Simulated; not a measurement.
WS2: several calculations on one system

Part 1: Relaxation

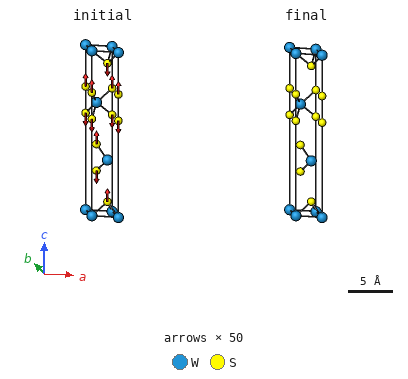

The structure of solid WS$_{2}$ (set up in R3m) before (left) and after (right) a relaxation, at one scale. The red arrows give the displacements (the part carried along by the change of the cell is left out), magnified 50 times.

Style: ball-and-stick. Shown: the conventional cell (3 times the calculation's cell), slightly off an axis. Lengths and directions refer to the drawn axes.

Method: DFT PBEsol, scalar-relativistic, plane waves, PAW.

Input file:
```yaml
crystal:
  lattice:
    - [1.5924332554, 0.9193917687, 6.4898005779]
    - [-1.5924332554, 0.9193917687, 6.4898005779]
    - [0.0, -1.8387835373, 6.4898005779]
  atoms:
    - { symbol: W, position: [0.00066787, 0.00066787, 0.00066787] }
    - { symbol: S, position: [0.41411232, 0.41411232, 0.41411232] }
    - { symbol: S, position: [0.25391981, 0.25391981, 0.25391981] }
basis:
  ecutwfc: 420
kpoints:
  mp_grid: { grid: [12, 12, 12] }
hamiltonian:
  xc: pbesol
scf:
  occupations: { method: gaussian, width: 0.02 }
output:
  forces: true
  stress: true
  eigenvalues: true
  write_density: true
  write_potential: true
  elf: true
  volumetric_format: npy
relax:
  adjacent_minimum: "off"
  f_tol: 0.005
  max_steps: 80
  cell: { stress_tol: 0.05 }
```

Run as
```bash
dft run input.yaml --threads 1 --pin off --max-ram 2560MiB --backend cpu --events-out ev --progress --plain --runs-dir out
```

What changed between the two?

After 4 accepted moves (6 points after the start) the energy has fallen by 5.3 meV per atom. Largest force component: 0.12 eV/Å at the start, under 0.0001 eV/Å at the end. The pressure goes from −2.88 to −0.01 GPa. The line search rejected the trial step at point 1 of the run, counted from 0. At 1 point the geometry stayed and the basis and grid were re-selected for the new cell (energy shift of 0.1 meV per atom at most each time). The largest moves relative to the cell, 0.033 Å, are those of S2 and S3. S3 goes along +c. W stays in place. The volume changes by −3.9 %, with a = b 3.185 → 3.147 Å (−1.2 %), c 19.469 → 19.155 Å (−1.6 %). Among the contacts that change: W1–W1 3.185 → 3.147 Å, W1–S2 2.411 → 2.399 Å. The space group stays R3m (No. 160).

Part 2: Relaxation

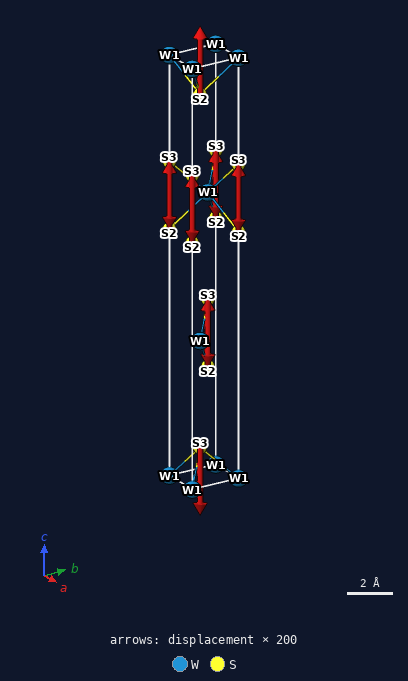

This is a relaxation of crystalline WS$_{2}$ (set up in R3m). The starting structure is drawn; red arrows show the displacements (the part carried along by the change of the cell is left out), 200 times their true length.

Style: ball-and-stick. Shown: the conventional cell (3 times the calculation's cell), slightly off an axis. Lengths and directions refer to the drawn axes.

All numbers below come from DFT r2SCAN, scalar-relativistic, plane waves, PAW. (plane-wave cutoff 500 eV; k-point mesh 12 × 12 × 12; occupations gaussian; smearing width 0.02 eV; no spin polarisation; cell and atoms relaxed; force threshold 0.005 eV/Å; at most 80 steps)

> Which element moves most?

Sulfur: up to 0.016 Å, against 0.000 Å for tungsten.

> Describe the change and its energy.

Over 3 accepted moves (5 points after the start) the energy falls by 0.1 meV per atom. The largest force component goes from 0.036 to 0.0004 eV/Å. Pressure: −0.23 GPa at the start and 0.00 GPa at the end. The line search rejected the trial step at point 3 of the run, counted from 0. The SCF was repeated once at an unchanged geometry on a basis and grid sized afresh for the cell, which shifted the energy by less than 0.05 meV per atom at most. The largest moves relative to the cell, 0.016 Å, are those of S2 and S3. S2 goes along +c. W stays in place. The volume changes by +0.8 %, with a = b 3.185 → 3.182 Å (−0.1 %), c 19.469 → 19.664 Å (+1.0 %). The space group stays R3m (No. 160).

Part 3: Series

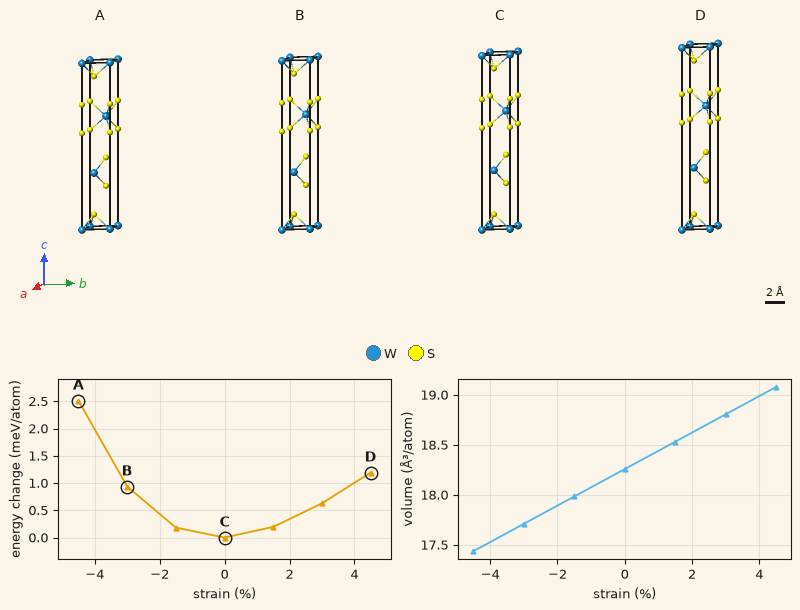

Members of a series of calculations on crystalline WS₂ (set up in R3m), marked on the first curve. Style: ball-and-stick. Shown: the cell of the calculation, slightly off an axis.

The calculation used DFT PBEsol, scalar-relativistic, plane waves, PAW. Set-up: plane-wave cutoff 420 eV; k-point mesh 12 × 12 × 2; occupations gaussian; smearing width 0.02 eV; no spin polarisation.

> Describe the series.

Strain along c alone, the other axes held, atoms relaxed. A (strain −4.5 %): energy change 2.5 meV/atom, volume 17.44 Å³ per atom. B (strain −3.0 %): energy change 0.9 meV/atom, volume 17.71 Å³ per atom. C (strain 0.0 %): energy change 0.0 meV/atom, volume 18.26 Å³ per atom. D (strain 4.5 %): energy change 1.2 meV/atom, volume 19.08 Å³ per atom. The rest compares A with D. The volume changes by +9.4 %, with a = b unchanged at 3.147 Å, c 18.293 → 20.017 Å (+9.4 %). 

Limits of the set-up: without a dispersion correction the spacing of layers or molecules that only dispersion holds together is unreliable.

Wall times, where recorded: PBEsol single point (9 atoms), 25 s on one thread of Intel Xeon Platinum 8488C (Sapphire Rapids); PBEsol relaxation (6 runs, 9 atoms), 73 to 84 s each on one thread of Arm Neoverse V2; PBEsol cell relaxation (3 atoms), 2 min on one thread of Intel Xeon Platinum 8488C (Sapphire Rapids). The times give a sense of scale, and aren't a controlled comparison. The hosts were shared with other jobs. The program was a development build.
